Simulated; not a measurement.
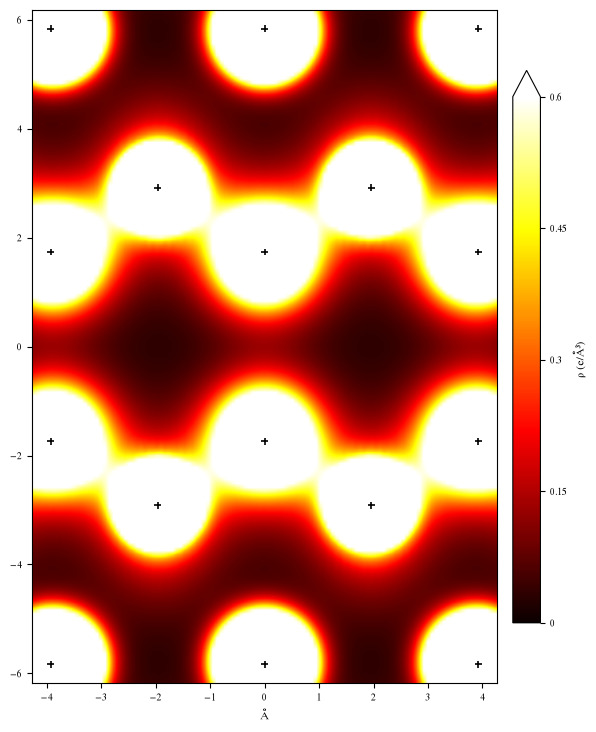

The valence electron density on a plane through atoms (crosses mark nuclei in the plane).

These are results of DFT r2SCAN, scalar-relativistic, plane waves, PAW, not measurements.

Candidates:
A. SrAl₂Ge₂, a = 4.23 Å, b = 4.23 Å, c = 7.47 Å, α = 90.00°, β = 90.00°, γ = 120.00°. Space group P-3m1; a structure from a database of computed crystals, not necessarily the ambient phase.
B. BaAs₂Ru₂, a = 4.16 Å, b = 4.16 Å, c = 12.41 Å, α = 90.00°, β = 90.00°, γ = 90.00°. Space group I4/mmm; a structure from a database of computed crystals, not necessarily the ambient phase; computed without spin polarisation.
C. SrFe₂As₂, a = 3.92 Å, b = 3.92 Å, c = 11.67 Å, α = 90.00°, β = 90.00°, γ = 90.00°. Space group I4/mmm; computed without spin polarisation.

Q: Which system is this?

A: Candidate C: SrFe₂As₂ on the (100) plane of the conventional cell, which holds Sr, Fe and As. Fe–As (2.29 Å): the density is about 0.58 e/Å³ at the midpoint.

Wall-clock times with 5 atoms in the input: r2SCAN single point (2 runs), 3.7 to 6.3 min each; r2SCAN cell relaxation, 8.4 min. They ran on 2 threads of Intel Xeon at 2.5 GHz (Skylake/Cascade Lake). Each time covers all that its run computed. The hosts were shared with other jobs. The program was a development build.
